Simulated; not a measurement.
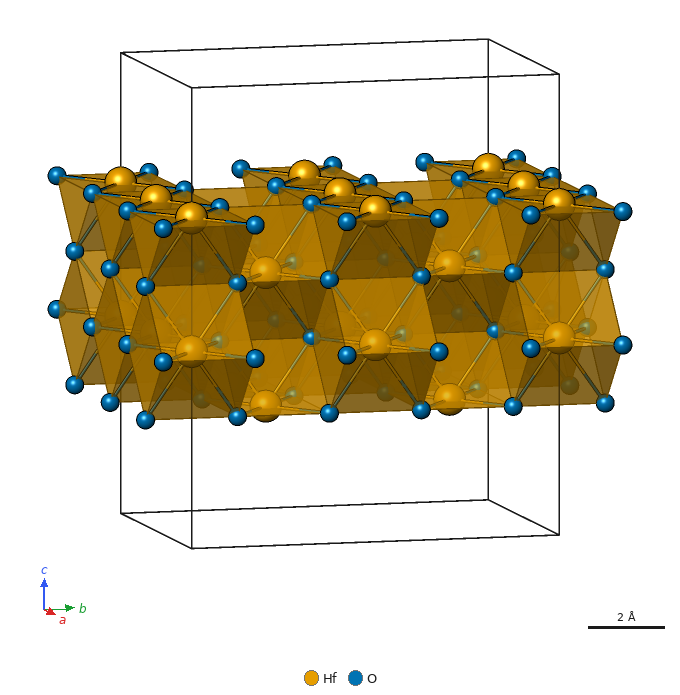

Figure 1. The structure as given in the input (polyhedral view of the 1 × 2 repeat of the cell, with the vacuum cut short, seen slightly off an axis; polyhedra are completed across the faces of the cell). An atom can appear more than once, as a periodic image.

# Geometry relaxation of HfO2 (part 1 of 3)

The run: geometry relaxation of HfO2 (slab, 24 atoms in the cell). Method and program: DFT PBE+D3(BJ), scalar-relativistic, plane waves, PAW, no spin polarisation.

The structure derives from an entry of the Crystallography Open Database. The input holds or restrains some coordinates. It belongs to a series of runs on one base structure; here: clean slab, lower planes held.

## Input
```yaml
crystal:
  lattice:
    - [7.1741418973, 0.0, 0.0]
    - [0.0, 5.0728843847, 0.0]
    - [0.0, 0.0, 21.3806064229]
  atoms:
    - { symbol: Hf, position: [0.25, 0.5, 0.374170865] }
    - { symbol: Hf, position: [0.75, 0.5, 0.374170865] }
    - { symbol: O, position: [0.5, 0.75, 0.374170865] }
    - { symbol: O, position: [0.0, 0.75, 0.374170865] }
    - { symbol: O, position: [0.5, 0.25, 0.374170865] }
    - { symbol: O, position: [0.0, 0.25, 0.374170865] }
    - { symbol: Hf, position: [0.5, 0.0, 0.458056955] }
    - { symbol: Hf, position: [0.0, 0.0, 0.458056955] }
    - { symbol: O, position: [0.75, 0.25, 0.458056955] }
    - { symbol: O, position: [0.25, 0.25, 0.458056955] }
    - { symbol: O, position: [0.75, 0.75, 0.458056955] }
    - { symbol: O, position: [0.25, 0.75, 0.458056955] }
    - { symbol: Hf, position: [0.75, 0.5, 0.541943045] }
    - { symbol: Hf, position: [0.25, 0.5, 0.541943045] }
    - { symbol: O, position: [0.0, 0.75, 0.541943045] }
    - { symbol: O, position: [0.5, 0.75, 0.541943045] }
    - { symbol: O, position: [0.0, 0.25, 0.541943045] }
    - { symbol: O, position: [0.5, 0.25, 0.541943045] }
    - { symbol: Hf, position: [0.0, 0.0, 0.625829135] }
    - { symbol: Hf, position: [0.5, 0.0, 0.625829135] }
    - { symbol: O, position: [0.25, 0.25, 0.625829135] }
    - { symbol: O, position: [0.75, 0.25, 0.625829135] }
    - { symbol: O, position: [0.25, 0.75, 0.625829135] }
    - { symbol: O, position: [0.75, 0.75, 0.625829135] }
basis:
  ecutwfc: 420
kpoints:
  mp_grid: { grid: [2, 3, 1] }
hamiltonian:
  xc: pbe
  dispersion: d3bj
scf:
  occupations: { method: gaussian, width: 0.05 }
output:
  forces: true
  eigenvalues: true
  write_density: true
  write_potential: true
  elf: true
  volumetric_format: npy
relax:
  adjacent_minimum: "off"
  f_tol: 0.03
  max_steps: 70
  constraints: [{ sites: [0, 1, 2, 3, 4, 5, 6, 7, 8, 9, 10, 11] }]
efield:
  axis: 3
  dipole_correction: true
  ramp_width: 0.04
```

Launched with:
```bash
dft run input.yaml --threads 4 --pin off --max-ram 12288MiB --backend cpu --events-out ev --progress --plain --runs-dir out
```

## The program's output
```
Engine: dft, x86_64-unknown-linux-gnu
Pseudopotentials: kind: paw
Pseudopotential: Hf, paw, valence charge 26, recommended cutoff 420 eV (normal), Hf.paw
Pseudopotential: O, paw, valence charge 6, recommended cutoff 420 eV (normal), O.paw
Functional definition: PBE
  parameter kappa = 0.804
  parameter beta = 0.06672455060314922
  exchange = pbe_x(kappa = kappa, mu = beta*pi^2/3)
  correlation = pbe_c(beta = beta)
Crystal: 24 atoms, lattice volume = 778.117 Å³
Basis set: ecut = 420 eV, 15229 PW (Γ), exchange–correlation on 96×72×288 points (8 copies of the dense FFT grid, shifted against one another)
Bands: 183, of which v1, the nominal top of the filled ones, is band 152 counted from 1 (151 counted from 0)
Symmetry: 8 space group operations
k-points: 4 of 6
Non-local potential: Hf, projectors of the file, l = 0: 3, l = 1: 2, l = 2: 2, l = 3: 3
Non-local potential: O, projectors of the file, l = 0: 2, l = 1: 2, l = 2: 1
PAW form: soft (Blöchl's): semilocal exchange-correlation on the pseudo side does not see the compensation charge
PAW one-centre angular grid: Hf, 590 points (default); XC on 64 Gauss nodes
PAW one-centre angular grid: O, 110 points (default); XC on 64 Gauss nodes
Initial density: superposition of atomic densities (neutral atoms: chi_scale 0, normalization atom), corrected by the library's trained network
Initial wavefunctions: pseudopotential atomic-orbital guess
Functional: x = pbe(κ = 0.804, μ = 0.2195149727645171), c = pbe(β = 0.06672455060314922)
SCF iter   1: F=—  HF=-134886.190083 eV  |F-HF|=—  |Δ(HF+E_count)|=         —  Δρ=4.53e-3  dr2=2.06e-1  ethr=1.77e-3  p=-0.000 e·Å  D=-4.07e-14 V/Å  ΔV_dip=0.00 eV  dr2_dipole=6.98e-11  V_vac-E_F(+/−)=3.19/3.19 eV  ⟨swp⟩=6.0  Hψ=2638  notcnv=0  defer=26
efield: sawtooth ramp at fractional position 0.9800 (placed from the atoms, in the widest stretch of the axis that holds none; the zero of the levels goes with the place), width 0.0400; the density the first Hamiltonian is built on has a dipole p = -0.000 e·Å; the dipole correction subtracts the counter field D = -4.07e-14 V/Å, which shifts the + side's vacuum level by +0.00 eV against the − side's; the planar-averaged density in the ramp window peaks in size at 1.1e-5 e/Å³
preconditioner: auto → Resta (q_TF=auto, 2.333 Å⁻¹)  ε∞=2.8  [insulator: Δε(μ)=1.775 eV  Ē_g=16.882 eV  σ=0.050 eV  W_gap=1.00  n_scr=172 (ndim 8)  ℏωp=22.6 eV  f_vac=0.620  D(μ)=0.00/eV (n_scr^D=0)  ε∞_Penn≈2.8  vacuum switching on, ρ_ref=2.1e-2 e/Å³]
SCF iter   2: F=—  HF=-134886.182745 eV  |F-HF|=—  |Δ(HF+E_count)|=   7.34e-3  Δρ=3.08e-3  dr2=5.13e-2  ethr=6.76e-5  p=-0.000 e·Å  D=-1.03e-6 V/Å  ΔV_dip=0.00 eV  dr2_dipole=1.33e-10  V_vac-E_F(+/−)=2.88/2.88 eV  ⟨swp⟩=2.0  Hψ=1308  notcnv=0  defer=108
SCF iter   3: F=—  HF=-134886.175677 eV  |F-HF|=—  |Δ(HF+E_count)|=   7.07e-3  Δρ=8.97e-4  dr2=7.21e-3  ethr=1.69e-5  p=-0.000 e·Å  D=-1.16e-6 V/Å  ΔV_dip=0.00 eV  dr2_dipole=1.09e-11  V_vac-E_F(+/−)=2.86/2.86 eV  ⟨swp⟩=2.0  Hψ=1075  notcnv=0  defer=108
SCF iter   4: F=—  HF=-134886.177368 eV  |F-HF|=—  |Δ(HF+E_count)|=   1.69e-3  Δρ=2.41e-4  dr2=4.64e-4  ethr=2.37e-6  p=0.000 e·Å  D=3.81e-7 V/Å  ΔV_dip=-0.00 eV  dr2_dipole=4.05e-11  V_vac-E_F(+/−)=2.73/2.73 eV  ⟨swp⟩=2.0  Hψ=824  notcnv=0  defer=108
SCF iter   5: F=—  HF=-134886.177411 eV  |F-HF|=—  |Δ(HF+E_count)|=   4.32e-5  Δρ=9.70e-5  dr2=6.19e-5  ethr=1.53e-7  p=-0.000 e·Å  D=-5.24e-8 V/Å  ΔV_dip=0.00 eV  dr2_dipole=2.12e-11  V_vac-E_F(+/−)=2.70/2.70 eV  ⟨swp⟩=2.2  Hψ=1233  notcnv=0  defer=108
SCF iter   6: F=-134886.177440 eV  HF=-134886.177439 eV  |F-HF|=1.19e-6  |Δ(HF+E_count)|=   2.82e-5  Δρ=4.71e-5  dr2=1.60e-5  ethr=7.40e-9  p=0.000 e·Å  D=3.56e-7 V/Å  ΔV_dip=-0.00 eV  dr2_dipole=1.59e-11  V_vac-E_F(+/−)=2.70/2.70 eV  ⟨swp⟩=21.8  Hψ=8804  notcnv=0
SCF 1 converged in 6 iterations: F = -134886.177440 eV  dr2 = 1.60e-5
  greatest PAW one-centre occupation: 0.999 electrons in one spin orbital (limit 2), on the Hf atom at site 13 (counted from 0), in its partial waves of l = 3
relax step   1: F+E_penalty+E_count = -134886.17744043 eV  Δ(F+E_penalty+E_count) = +0.000e0 eV  max|allowed force component| = 4.196e0 eV/Å  Δτ_max = 0.0000 Å  (6 SCF iters, dr2 threshold 2.25e-5 eV, accepted)
Initial density: handed on by an earlier stage of this run
Initial wavefunctions: those handed on with the density
iter 1 solved again at ethr=3.15e-4 eV; its pass at ethr=3.10e-3 eV (dr2=9.57e-1 eV) is discarded
SCF iter   1: F=—  HF=-134887.569380 eV  |F-HF|=—  |Δ(HF+E_count)|=         —  Δρ=8.01e-3  dr2=9.57e-1  ethr=3.15e-4  p=0.000 e·Å  D=4.17e-7 V/Å  ΔV_dip=-0.00 eV  dr2_dipole=4.53e-2  V_vac-E_F(+/−)=2.67/2.67 eV  ⟨swp⟩=1.0  Hψ=2681  notcnv=0  defer=99
efield: sawtooth ramp at fractional position 0.9800 (handed on by an earlier solve), width 0.0400; the density the first Hamiltonian is built on has a dipole p = 0.000 e·Å; the dipole correction subtracts the counter field D = 4.17e-7 V/Å, which shifts the + side's vacuum level by -0.00 eV against the − side's; the planar-averaged density in the ramp window peaks in size at 6.0e-6 e/Å³
preconditioner: auto → Resta (q_TF=auto, 2.333 Å⁻¹)  ε∞=2.8  [insulator: Δε(μ)=1.665 eV  Ē_g=17.061 eV  σ=0.050 eV  W_gap=1.00  n_scr=172 (ndim 8)  ℏωp=22.6 eV  f_vac=0.626  D(μ)=0.00/eV (n_scr^D=0)  ε∞_Penn≈2.8  vacuum switching on, ρ_ref=2.1e-2 e/Å³]
SCF iter   2: F=—  HF=-134887.383341 eV  |F-HF|=—  |Δ(HF+E_count)|=   1.86e-1  Δρ=4.53e-3  dr2=1.27e-1  ethr=3.15e-4  p=-0.152 e·Å  D=-3.54e-2 V/Å  ΔV_dip=0.76 eV  dr2_dipole=3.25e-4  V_vac-E_F(+/−)=3.37/2.61 eV  ⟨swp⟩=4.0  Hψ=1116  notcnv=0  defer=99
SCF iter   3: F=—  HF=-134887.379986 eV  |F-HF|=—  |Δ(HF+E_count)|=   3.35e-3  Δρ=2.26e-3  dr2=3.73e-2  ethr=4.16e-5  p=-0.184 e·Å  D=-4.27e-2 V/Å  ΔV_dip=0.91 eV  dr2_dipole=2.48e-3  V_vac-E_F(+/−)=3.59/2.67 eV  ⟨swp⟩=3.0  Hψ=1360  notcnv=0  defer=101
SCF iter   4: F=—  HF=-134887.374616 eV  |F-HF|=—  |Δ(HF+E_count)|=   5.37e-3  Δρ=8.62e-4  dr2=5.61e-3  ethr=1.23e-5  p=-0.223 e·Å  D=-5.18e-2 V/Å  ΔV_dip=1.11 eV  dr2_dipole=5.21e-6  V_vac-E_F(+/−)=3.76/2.65 eV  ⟨swp⟩=2.0  Hψ=1243  notcnv=0  defer=101
SCF iter   5: F=—  HF=-134887.374512 eV  |F-HF|=—  |Δ(HF+E_count)|=   1.04e-4  Δρ=3.14e-4  dr2=6.72e-4  ethr=1.85e-6  p=-0.232 e·Å  D=-5.38e-2 V/Å  ΔV_dip=1.15 eV  dr2_dipole=1.46e-5  V_vac-E_F(+/−)=3.81/2.66 eV  ⟨swp⟩=3.0  Hψ=1237  notcnv=0  defer=101
SCF iter   6: F=—  HF=-134887.374448 eV  |F-HF|=—  |Δ(HF+E_count)|=   6.49e-5  Δρ=1.04e-4  dr2=6.01e-5  ethr=3.29e-8  p=-0.235 e·Å  D=-5.46e-2 V/Å  ΔV_dip=1.17 eV  dr2_dipole=7.62e-7  V_vac-E_F(+/−)=3.83/2.66 eV  ⟨swp⟩=23.5  Hψ=9113  notcnv=0
SCF iter   7: F=-134887.374477 eV  HF=-134887.374476 eV  |F-HF|=1.67e-6  |Δ(HF+E_count)|=   2.82e-5  Δρ=3.67e-5  dr2=8.24e-6  ethr=1.98e-8  p=-0.236 e·Å  D=-5.49e-2 V/Å  ΔV_dip=1.17 eV  dr2_dipole=8.12e-8  V_vac-E_F(+/−)=3.83/2.66 eV  ⟨swp⟩=16.0  Hψ=8098  notcnv=0
SCF 2 converged in 7 iterations: F = -134887.374477 eV  dr2 = 8.24e-6
  greatest PAW one-centre occupation: 0.999 electrons in one spin orbital (limit 2), on the Hf atom at site 7 (counted from 0), in its partial waves of l = 3
relax step   2: F+E_penalty+E_count = -134887.37447744 eV  Δ(F+E_penalty+E_count) = -1.197e0 eV  max|allowed force component| = 1.445e0 eV/Å  Δτ_max = 0.1981 Å  (7 SCF iters, dr2 threshold 1.00e-4 eV, accepted)
SCF iter   1: F=—  HF=-134887.580871 eV  |F-HF|=—  |Δ(HF+E_count)|=         —  Δρ=2.43e-3  dr2=9.28e-2  ethr=2.41e-4  p=-0.236 e·Å  D=-5.49e-2 V/Å  ΔV_dip=1.17 eV  dr2_dipole=2.00e-2  V_vac-E_F(+/−)=3.84/2.67 eV  ⟨swp⟩=3.8  Hψ=1454  notcnv=0  defer=101
efield: sawtooth ramp at fractional position 0.9800 (handed on by an earlier solve), width 0.0400; the density the first Hamiltonian is built on has a dipole p = -0.236 e·Å; the dipole correction subtracts the counter field D = -5.49e-2 V/Å, which shifts the + side's vacuum level by +1.17 eV against the − side's; the planar-averaged density in the ramp window peaks in size at 6.6e-6 e/Å³
preconditioner: auto → Resta (q_TF=auto, 2.333 Å⁻¹)  ε∞=2.7  [insulator: Δε(μ)=1.670 eV  Ē_g=17.148 eV  σ=0.050 eV  W_gap=1.00  n_scr=172 (ndim 8)  ℏωp=22.6 eV  f_vac=0.624  D(μ)=0.00/eV (n_scr^D=0)  ε∞_Penn≈2.7  vacuum switching on, ρ_ref=2.1e-2 e/Å³]
SCF iter   2: F=—  HF=-134887.555173 eV  |F-HF|=—  |Δ(HF+E_count)|=   2.57e-2  Δρ=1.54e-3  dr2=1.41e-2  ethr=3.05e-5  p=-0.153 e·Å  D=-3.55e-2 V/Å  ΔV_dip=0.76 eV  dr2_dipole=2.03e-5  V_vac-E_F(+/−)=3.44/2.68 eV  ⟨swp⟩=2.0  Hψ=1014  notcnv=0  defer=101
SCF iter   3: F=—  HF=-134887.552276 eV  |F-HF|=—  |Δ(HF+E_count)|=   2.90e-3  Δρ=6.97e-4  dr2=3.91e-3  ethr=4.65e-6  p=-0.155 e·Å  D=-3.61e-2 V/Å  ΔV_dip=0.77 eV  dr2_dipole=2.81e-4  V_vac-E_F(+/−)=3.45/2.68 eV  ⟨swp⟩=2.0  Hψ=1104  notcnv=0  defer=101
SCF iter   4: F=—  HF=-134887.551781 eV  |F-HF|=—  |Δ(HF+E_count)|=   4.95e-4  Δρ=3.49e-4  dr2=7.82e-4  ethr=1.29e-6  p=-0.146 e·Å  D=-3.40e-2 V/Å  ΔV_dip=0.73 eV  dr2_dipole=3.44e-7  V_vac-E_F(+/−)=3.40/2.67 eV  ⟨swp⟩=2.0  Hψ=1114  notcnv=0  defer=101
SCF iter   5: F=-134887.551715 eV  HF=-134887.551704 eV  |F-HF|=1.09e-5  |Δ(HF+E_count)|=   7.70e-5  Δρ=8.89e-5  dr2=3.85e-5  ethr=3.29e-8  p=-0.145 e·Å  D=-3.36e-2 V/Å  ΔV_dip=0.72 eV  dr2_dipole=7.67e-7  V_vac-E_F(+/−)=3.40/2.68 eV  ⟨swp⟩=21.0  Hψ=9502  notcnv=0
SCF 3 converged in 5 iterations: F = -134887.551715 eV  dr2 = 3.85e-5
relax step   3: F+E_penalty+E_count = -134887.55171450 eV  Δ(F+E_penalty+E_count) = -1.772e-1 eV  max|allowed force component| = 6.595e-1 eV/Å  Δτ_max = 0.0519 Å  (5 SCF iters, dr2 threshold 1.00e-4 eV, accepted)
SCF iter   1: F=—  HF=-134887.617913 eV  |F-HF|=—  |Δ(HF+E_count)|=         —  Δρ=2.88e-3  dr2=6.68e-2  ethr=4.97e-4  p=-0.145 e·Å  D=-3.36e-2 V/Å  ΔV_dip=0.72 eV  dr2_dipole=6.18e-3  V_vac-E_F(+/−)=3.39/2.67 eV  ⟨swp⟩=3.8  Hψ=1448  notcnv=0  defer=101
efield: sawtooth ramp at fractional position 0.9800 (handed on by an earlier solve), width 0.0400; the density the first Hamiltonian is built on has a dipole p = -0.145 e·Å; the dipole correction subtracts the counter field D = -3.36e-2 V/Å, which shifts the + side's vacuum level by +0.72 eV against the − side's; the planar-averaged density in the ramp window peaks in size at 6.2e-6 e/Å³
preconditioner: auto → Resta (q_TF=auto, 2.333 Å⁻¹)  ε∞=2.7  [insulator: Δε(μ)=1.675 eV  Ē_g=17.123 eV  σ=0.050 eV  W_gap=1.00  n_scr=172 (ndim 8)  ℏωp=22.6 eV  f_vac=0.623  D(μ)=0.00/eV (n_scr^D=0)  ε∞_Penn≈2.7  vacuum switching on, ρ_ref=2.1e-2 e/Å³]
SCF iter   2: F=—  HF=-134887.600810 eV  |F-HF|=—  |Δ(HF+E_count)|=   1.71e-2  Δρ=1.69e-3  dr2=1.55e-2  ethr=2.20e-5  p=-0.098 e·Å  D=-2.28e-2 V/Å  ΔV_dip=0.49 eV  dr2_dipole=2.15e-8  V_vac-E_F(+/−)=3.17/2.68 eV  ⟨swp⟩=2.0  Hψ=1057  notcnv=0  defer=102
SCF iter   3: F=—  HF=-134887.599056 eV  |F-HF|=—  |Δ(HF+E_count)|=   1.75e-3  Δρ=6.97e-4  dr2=5.03e-3  ethr=5.11e-6  p=-0.104 e·Å  D=-2.43e-2 V/Å  ΔV_dip=0.52 eV  dr2_dipole=9.55e-4  V_vac-E_F(+/−)=3.19/2.67 eV  ⟨swp⟩=2.0  Hψ=1110  notcnv=0  defer=102
SCF iter   4: F=—  HF=-134887.598201 eV  |F-HF|=—  |Δ(HF+E_count)|=   8.55e-4  Δρ=2.83e-4  dr2=5.10e-4  ethr=1.66e-6  p=-0.088 e·Å  D=-2.05e-2 V/Å  ΔV_dip=0.44 eV  dr2_dipole=5.38e-6  V_vac-E_F(+/−)=3.11/2.67 eV  ⟨swp⟩=2.0  Hψ=1126  notcnv=0  defer=102
SCF iter   5: F=-134887.598171 eV  HF=-134887.598171 eV  |F-HF|=4.25e-7  |Δ(HF+E_count)|=   3.02e-5  Δρ=8.24e-5  dr2=3.86e-5  ethr=1.70e-8  p=-0.088 e·Å  D=-2.04e-2 V/Å  ΔV_dip=0.44 eV  dr2_dipole=1.77e-7  V_vac-E_F(+/−)=3.11/2.68 eV  ⟨swp⟩=21.5  Hψ=8707  notcnv=0
SCF 4 converged in 5 iterations: F = -134887.598171 eV  dr2 = 3.86e-5
relax step   4: F+E_penalty+E_count = -134887.59817064 eV  Δ(F+E_penalty+E_count) = -4.646e-2 eV  max|allowed force component| = 5.715e-2 eV/Å  Δτ_max = 0.0636 Å  (5 SCF iters, dr2 threshold 5.16e-5 eV, accepted)
SCF iter   1: F=—  HF=-134887.598550 eV  |F-HF|=—  |Δ(HF+E_count)|=         —  Δρ=2.76e-4  dr2=1.07e-3  ethr=1.61e-6  p=-0.088 e·Å  D=-2.04e-2 V/Å  ΔV_dip=0.44 eV  dr2_dipole=4.53e-5  V_vac-E_F(+/−)=3.11/2.68 eV  ⟨swp⟩=2.0  Hψ=1375  notcnv=0  defer=26
efield: sawtooth ramp at fractional position 0.9800 (handed on by an earlier solve), width 0.0400; the density the first Hamiltonian is built on has a dipole p = -0.088 e·Å; the dipole correction subtracts the counter field D = -2.04e-2 V/Å, which shifts the + side's vacuum level by +0.44 eV against the − side's; the planar-averaged density in the ramp window peaks in size at 5.8e-6 e/Å³
preconditioner: auto → Resta (q_TF=auto, 2.333 Å⁻¹)  ε∞=2.7  [insulator: Δε(μ)=1.672 eV  Ē_g=17.116 eV  σ=0.050 eV  W_gap=1.00  n_scr=172 (ndim 8)  ℏωp=22.6 eV  f_vac=0.623  D(μ)=0.00/eV (n_scr^D=0)  ε∞_Penn≈2.7  vacuum switching on, ρ_ref=2.1e-2 e/Å³]
SCF iter   2: F=—  HF=-134887.598311 eV  |F-HF|=—  |Δ(HF+E_count)|=   2.39e-4  Δρ=1.24e-4  dr2=1.29e-4  ethr=3.51e-7  p=-0.092 e·Å  D=-2.13e-2 V/Å  ΔV_dip=0.46 eV  dr2_dipole=2.05e-6  V_vac-E_F(+/−)=3.13/2.68 eV  ⟨swp⟩=2.0  Hψ=1006  notcnv=0  defer=26
SCF iter   3: F=—  HF=-134887.598304 eV  |F-HF|=—  |Δ(HF+E_count)|=   6.21e-6  Δρ=7.49e-5  dr2=3.97e-5  ethr=4.26e-8  p=-0.090 e·Å  D=-2.10e-2 V/Å  ΔV_dip=0.45 eV  dr2_dipole=1.09e-6  V_vac-E_F(+/−)=3.12/2.68 eV  ⟨swp⟩=2.0  Hψ=1198  notcnv=0  defer=26
SCF iter   4: F=—  HF=-134887.598528 eV  |F-HF|=—  |Δ(HF+E_count)|=   2.24e-4  Δρ=2.96e-5  dr2=6.08e-6  ethr=1.31e-8  p=-0.091 e·Å  D=-2.11e-2 V/Å  ΔV_dip=0.45 eV  dr2_dipole=1.64e-7  V_vac-E_F(+/−)=3.13/2.68 eV  ⟨swp⟩=2.0  Hψ=1107  notcnv=0  defer=26
SCF iter   5: F=—  HF=-134887.598529 eV  |F-HF|=—  |Δ(HF+E_count)|=   5.19e-7  Δρ=9.88e-6  dr2=6.24e-7  ethr=2.00e-9  p=-0.090 e·Å  D=-2.10e-2 V/Å  ΔV_dip=0.45 eV  dr2_dipole=2.25e-9  V_vac-E_F(+/−)=3.13/2.68 eV  ⟨swp⟩=3.0  Hψ=1155  notcnv=0  defer=26
SCF iter   6: F=-134887.598529 eV  HF=-134887.598529 eV  |F-HF|=1.27e-8  |Δ(HF+E_count)|=   1.43e-7  Δρ=3.30e-6  dr2=6.99e-8  ethr=3.29e-11  p=-0.090 e·Å  D=-2.10e-2 V/Å  ΔV_dip=0.45 eV  dr2_dipole=3.63e-10  V_vac-E_F(+/−)=3.12/2.68 eV  ⟨swp⟩=16.5  Hψ=6545  notcnv=0
SCF 5 converged in 6 iterations: F = -134887.598529 eV  dr2 = 6.99e-8
relax step   5: F+E_penalty+E_count = -134887.59852891 eV  Δ(F+E_penalty+E_count) = -3.583e-4 eV  max|allowed force component| = 1.919e-2 eV/Å  Δτ_max = 0.0046 Å  (6 SCF iters, accepted)
```

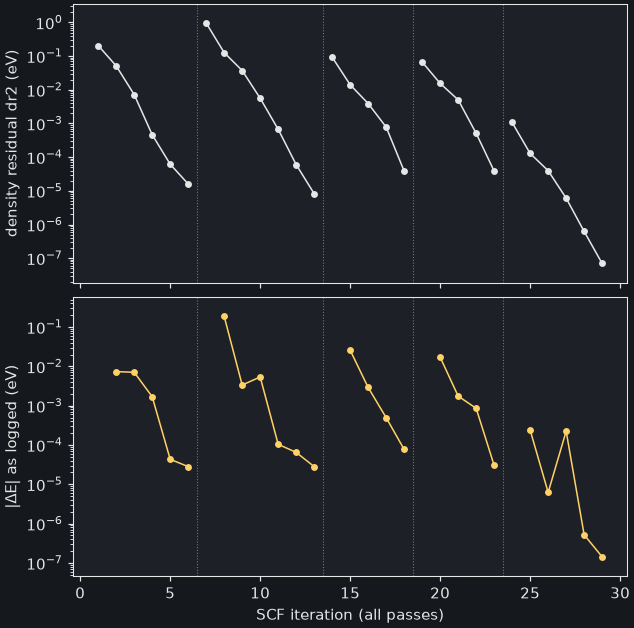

Figure 2. Convergence of the self-consistent field: density residual dr2 and size of the energy change against the SCF iteration. The dotted lines part the SCF passes of the relaxation: geometry steps, rejected trials and re-solves on a re-selected basis. The 5 passes take 5 to 7 iterations each, 29 in all.

Timing: a run of the PBE+D3(BJ) relaxation behind this (24 atoms in its input) took 72 s (wall time) on 4 threads of Intel Xeon Platinum 8488C (Sapphire Rapids), with a peak memory of 2.3 GiB. The host was shared with other jobs. The program was a development build.
